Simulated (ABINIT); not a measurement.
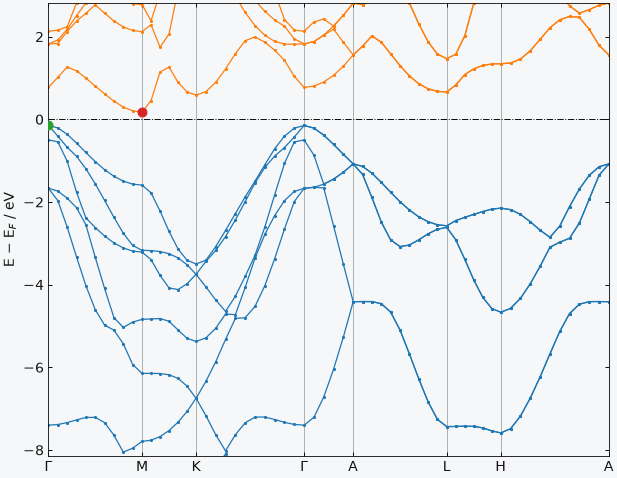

Band structure of hexagonal-diamond (lonsdaleite-type) Si, space group P6_3/mmc (No. 194), 4 atoms in the cell (a = 3.831 Å, c = 6.333 Å (hexagonal axes)). Computed with ABINIT 10.8.3 (patched build): LDA, JTH PAW LDA v2.0, no spin polarisation, no spin-orbit coupling, 8×8×4 k mesh, 408 eV cutoff, Fermi-Dirac smearing of 0.05 eV. Energies are counted from the Fermi level. The path runs straight from each named point to the next.

The bands leave a gap. The gap along this path is 0.32 eV and indirect, from the valence-band top at Γ to the conduction-band bottom at M; the smallest direct gap is 0.92 eV, at Γ. Two bands meet at the valence-band top at Γ: it is doubly degenerate (spin aside). The top valence band spans 3.4 eV and the lowest conduction band 2.3 eV. The direct gaps are 1.77 eV at M, 0.92 eV at Γ and 3.49 eV at H.

LDA, GGA and most meta-GGA functionals understate gaps. This isn't the form of Si at room conditions, which is diamond.

Run time: a run of the LDA band structure behind this (4 atoms in its input) took 43 s of wall time on one thread of Arm Neoverse V2. The command was `abinit run.abi > log 2>&1`. The host was shared, so the time is rough.
